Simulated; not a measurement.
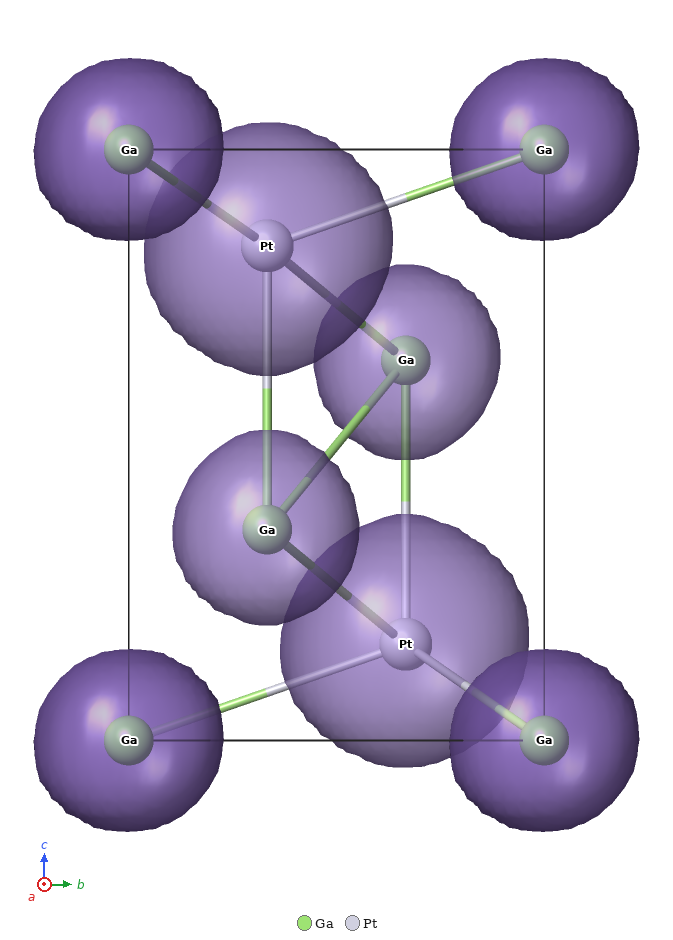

Figure 1: Ga3Pt2. Isosurface of the valence pseudo-density at 0.6 e/Å³ (purple), seen along the a axis. Sticks mark near contacts.

Space group P-3m1; computed without spin polarisation.

These are results of an electronic-structure code, DFT PBEsol, scalar-relativistic, plane waves, PAW, not measurements.

Core electrons are frozen (PAW), and the valence fields are smoothed inside the atomic spheres.

**How is the density connected at this value?**

At this value the density breaks into separate islands; it holds about 80 % of the electrons treated as valence (semicore included). It bridges none of the near contacts. It is pinched off along the sampled Ga–Pt (2.51 Å), Ga–Ga (2.87 Å), Ga–Pt (2.59 Å) and Ga–Pt (2.65 Å) contacts. On the grid the lowest density along these lines, outside the cores, is 0.45 e/Å³ (Ga–Pt, 2.51 Å), 0.21 e/Å³ (Ga–Ga, 2.87 Å), 0.38 e/Å³ (Ga–Pt, 2.59 Å) and 0.36 e/Å³ (Ga–Pt, 2.65 Å).

A run of the PBEsol cell relaxation behind this (5 atoms in its input) needed 3.7 min of wall time on one thread of Arm Neoverse V1, with a peak memory of 0.62 GiB. The host was shared, so the time is rough. The program was a development build.
